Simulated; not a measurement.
# AgBr (Fm-3m): dielectric-dependent hybrid calculation

A script is to give a dielectric-dependent hybrid calculation; the system is AgBr (Fm-3m).

Computed with the Python package of the program. The levels of theory stand in the script.

## Step 1: The system

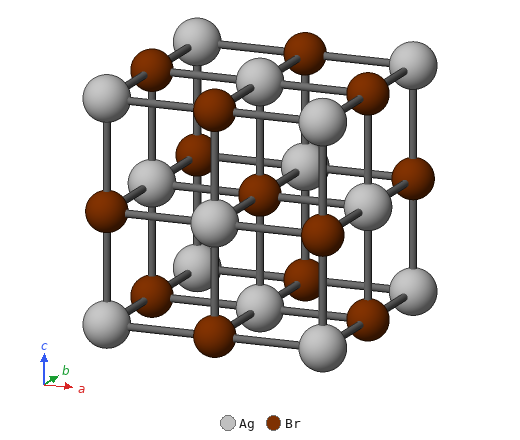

The starting structure, viewed slightly off an axis; silver light grey, bromine brown. The cell is the conventional one. Atoms on cell faces are repeated.

agbr.vasp, read by the script:

```text
AgBr
1.0
   0.00000000    2.87015000    2.87015000
   2.87015000    0.00000000    2.87015000
   2.87015000    2.87015000    0.00000000
Ag Br
1 1
Direct
   0.00000000    0.00000000    0.00000000
   0.50000000    0.50000000    0.50000000
```

## Step 2: Script

File agbr_ddh.py:

```python
"""Dielectric-dependent hybrid for AgBr."""

import warnings

import dft as az
from ase.io import read
import numpy as np


def count_gap(report):
    # lowest empty less highest filled band, counting bands; zero where they overlap
    return max(report.get("gap_by_band_count_ev") or 0.0, 0.0)

warnings.simplefilter("ignore", az.DeckWarning)

atoms = read("agbr.vasp", format="vasp")
crystal = az.Crystal.from_ase(atoms)

setup = (
    crystal.calculation()
    .kpoints(4, 4, 4)
    .occupations("fixed")
    .band_table()
)
semilocal = setup.functional("pbe").run(threads=1, pin="off").report
hybrid = setup.functional(exchange="pbe", correlation="pbe", exact_fraction="inverse_dielectric").run(threads=1, pin="off").report
alpha = hybrid["hybrid"]["exact_exchange_fraction"]
print(f"fraction of exact exchange {alpha:.4f}, so eps_inf = {1 / alpha:.2f} on this mesh")
print(f"gap by band count: {count_gap(semilocal):.3f} eV semilocal, {count_gap(hybrid):.3f} eV hybrid")
```

## Step 3: What the engine is handed

The engine receives this input (first run):

```yaml
crystal:
  lattice:
    - [0.0, 2.87015, 2.87015]
    - [2.87015, 0.0, 2.87015]
    - [2.87015, 2.87015, 0.0]
  atoms:
    - { symbol: Ag, position: [0.0, 0.0, 0.0] }
    - { symbol: Br, position: [0.5, 0.5, 0.5] }
kpoints:
  mp_grid:
    grid: [4, 4, 4]
hamiltonian:
  xc: pbe
scf:
  occupations:
    method: fixed
output:
  eigenvalues: true
```

## Step 4: Launch

Run with:

```console
$ python agbr_ddh.py
```

Log:

```text
fraction of exact exchange 0.1631, so eps_inf = 6.13 on this mesh
gap by band count: 0.667 eV semilocal, 1.985 eV hybrid
```

Run time: 20 s. Hardware: 1 thread of Arm Neoverse V2, shared host; peak memory 0.84 GiB.

## Step 5: Inputs of later runs

The engine's inputs for the other runs:

Run 2, against run 1:

```diff
@@ -13 +13,5 @@
-  xc: pbe
+  xc:
+    exchange: pbe
+    correlation: pbe
+    exx:
+      coeff: inverse_dielectric
```

## Step 6: The engine's runs

From the records of these 2 runs:

```tsv
run	functional	hamiltonian.xc.exchange	hamiltonian.xc.correlation	energy (eV/atom)	gap on the mesh (eV)	SCF cycles	CPU time (s)
1	pbe	not set	not set	-5187.1621	0.67	6	0.42
2	not set	pbe	pbe	-5188.6822	1.98	11	17
```

Totals hang on functional and potentials, so only runs at one level compare.

## Step 7: Summary of results

```
       quantity                                                          value
  runs compared                                                              2
gap on the mesh  0.67 (pbe) to 1.98 eV (the functional composed in the script)
```

What this shows: The fraction is 0.1631, one over a dielectric constant of 6.13 on this mesh. It opens the gap from 0.667 to 1.985 eV, by 1.32 eV. What to keep in mind:
- Energy and stress would still move on a finer k-point mesh.
- The starting cell is as deposited in a crystallographic database.
- Levels are Kohn-Sham eigenvalues on this mesh, without spin-orbit coupling.
- The dielectric constant and the gaps are those of a coarse mesh. Spin-orbit coupling is left out, which matters for heavy elements.
